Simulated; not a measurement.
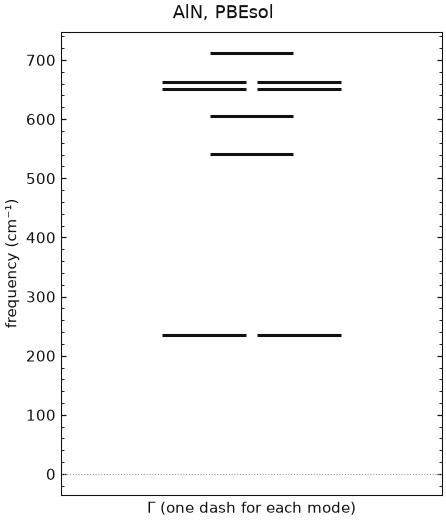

Method: harmonic phonon frequencies at the zone centre with atoms at rest in the given cell, without the long-range term of polar modes, the three translations left out, imaginary frequencies are negative; plane waves with PAW datasets, Γ-centred k mesh. Level: PBEsol, no spin polarisation.

```
      setting            value
  wave cutoff           420 eV
       k mesh          12×12×6
  occupations            fixed
     pressure            0 GPa
phonon method  linear response
```

Structure:
```
CELL_PARAMETERS angstrom
3.11379 0.00000 0.00000
-1.55690 2.69662 0.00000
0.00000 0.00000 4.98349
ATOMIC_POSITIONS crystal
Al 0.33333 0.66667 0.99901
Al 0.66667 0.33333 0.49901
N 0.33333 0.66667 0.38099
N 0.66667 0.33333 0.88099
```

Zone-centre optical phonon frequencies (the three acoustic modes are left out) for AlN, space group P6_3mc (No. 186).

No frequency is imaginary, so the structure is stable to these displacements (zone-boundary modes weren't tested here). The highest mode lies at 712.2 cm⁻¹ (without the field of polar modes). The optical modes lie at 235.0 (×2), 541.8, 605.4, 650.8 (×2), 662.3 (×2), 712.2 cm⁻¹.

The PBEsol phonon run behind this took 8.4 min of wall time on one thread of Arm Neoverse V2, with a peak memory of 1.6 GiB. The command was `dft run input.yaml --threads 1 --pin off --max-ram 4096MiB --backend cpu --events-out ev --progress --plain --runs-dir out`. The host was shared, and the program was a development build.
